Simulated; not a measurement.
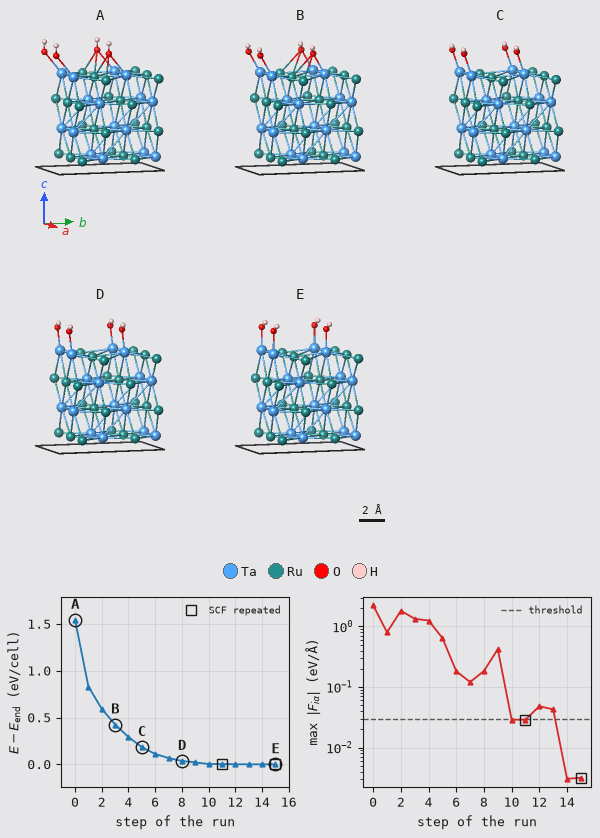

Frames of a constrained relaxation of a slab of composition Ta$_{4}$HRu$_{4}$O (cut from the P4/mmm phase), marked on the history of the run. Style: ball-and-stick. Shown: the 2 × 2 repeat of the cell, outlined in the plane, without the vacuum, slightly off an axis.

Case: OH put at a hollow Ta-Ru-Ru site. The slab is the (1 0 1) face of TaRu with OH on it. 4 atoms are held fixed.

All numbers below come from DFT PBEsol, scalar-relativistic, plane waves, PAW. Set-up: plane-wave cutoff 420 eV; k-point mesh 10 × 7 × 1; occupations gaussian; smearing width 0.1 eV; no spin polarisation; dipole correction; atoms relaxed in a fixed cell; force threshold 0.03 eV/Å; at most 70 steps.

Describe the path.

After 13 accepted moves (15 points after the start) the energy has fallen by 1.544 eV per cell of the calculation. The largest force component left free by the constraints goes from 2.2 to 0.0032 eV/Å. 2 steps only repeated the SCF at the same geometry. The forces were under the threshold at step 10 (counted from 0), but the run went on from there. The atom that moves furthest is the H atom (1.69 Å within the plane). By element the largest moves are H 1.69 Å, O 1.50 Å, Ta 0.18 Å, Ru 0.08 Å. The lattice vectors keep their values. Near-neighbour distances that change, for instance: O–Ru 2.635 → 3.621 Å, O–Ru 2.635 → 3.584 Å, O–Ta 2.364 → 1.908 Å, Ru–Ta 2.699 → 2.896 Å. Bond angles that change, for instance: Ta–O–H 141.4° → 119.6°, Ta–Ru–Ta 171.5° → 161.1°, Ta–Ru–Ta 112.3° → 117.3°. From step 0 to 3: the H atom moves most (0.47 Å), energy −1.118 eV per cell of the calculation. From step 3 to 5: the O atom moves most (0.34 Å), energy −0.242 eV per cell of the calculation. From step 5 to 8: the H atom moves most (0.58 Å), energy −0.148 eV per cell of the calculation. From step 8 to 15: the H atom moves most (0.55 Å), energy −36.2 meV per cell of the calculation.

Limits of the set-up: the cell has an odd number of electrons but was run without spin polarisation; the periodic images lie only 3.0 Å apart, so the values are limited by the cell's size.

The PBEsol relaxation behind this (10 atoms in its input) took 11 min of wall time on 4 threads of Arm Neoverse V1, with a peak memory of 1.3 GiB. Launch command: `dft run input.yaml --threads 4 --pin off --max-ram 10240MiB --backend cpu --events-out ev --progress --plain --runs-dir out`. The host was shared with other jobs. The program was a development build.
